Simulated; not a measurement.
AlP (slab)

Input file:

```
crystal:
  lattice:
    - [3.8876224214, 0.0, 0.0]
    - [-1.9438112107, 3.3667797772, 0.0]
    - [0.0, 0.0, 25.3694666918]
  atoms:
    - { symbol: P, position: [0.3333333333, 0.6666666667, 0.2956309682] }
    - { symbol: Al, position: [0.6666666667, 0.3333333333, 0.3270941068] }
    - { symbol: P, position: [0.6666666667, 0.3333333333, 0.4213892765] }
    - { symbol: Al, position: [0.3333333333, 0.6666666667, 0.4528524151] }
    - { symbol: P, position: [0.3333333333, 0.6666666667, 0.5471475849] }
    - { symbol: Al, position: [0.6666666667, 0.3333333333, 0.5786107235] }
    - { symbol: P, position: [0.6666666667, 0.3333333333, 0.6729058932] }
    - { symbol: Al, position: [0.3333333333, 0.6666666667, 0.7043690318] }
basis:
  ecutwfc: 420
kpoints:
  mp_grid: { grid: [9, 9, 1] }
hamiltonian:
  xc: pbe
scf:
  occupations: { method: gaussian, width: 0.05 }
output:
  forces: true
  stress: true
  eigenvalues: true
  write_density: true
  write_potential: true
  elf: true
  volumetric_format: npy
efield:
  axis: 3
  dipole_correction: true
  ramp_width: 0.04
```

Command:

```sh
dft run input.yaml --threads 1 --pin off --max-ram 2560MiB --backend cpu --events-out ev --progress --plain --runs-dir out
```

Not relaxed (largest force component 0.9 eV/Å).

Computed with DFT PBE, scalar-relativistic, plane waves, PAW.

### What will maps of the valence pseudo-density and electron localisation function show?

Al–P (2.39 Å): ρ is about 0.48 e/Å³ halfway; the ELF peaks at about 0.95 between the atoms.

### Metal or insulator at this level of theory?

It has no gap at the Fermi level in this calculation.

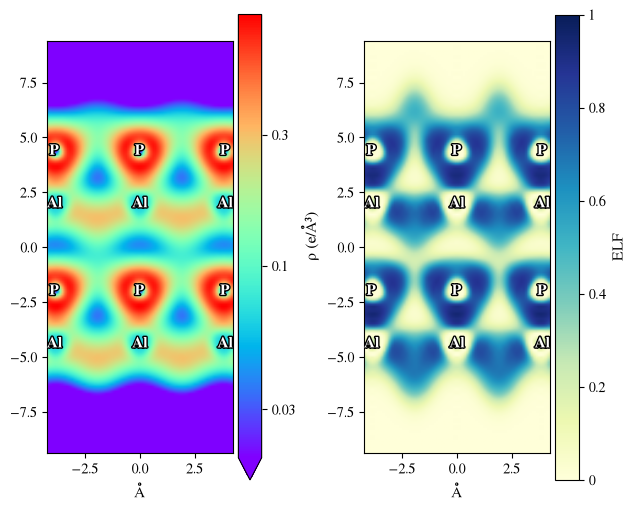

Computed valence pseudo-density and electron localisation function on the (010) plane of the calculation cell, a cut from vacuum to vacuum, in this order. 

In a PAW calculation such maps are meaningful between the atoms, not at the nuclei.

Cost: the PBE single point behind this (8 atoms in its input) took 19 s of wall time on one thread of Intel Xeon at 2.7 GHz, with a peak memory of 0.47 GiB. The host was shared with other jobs. The program was a development build.
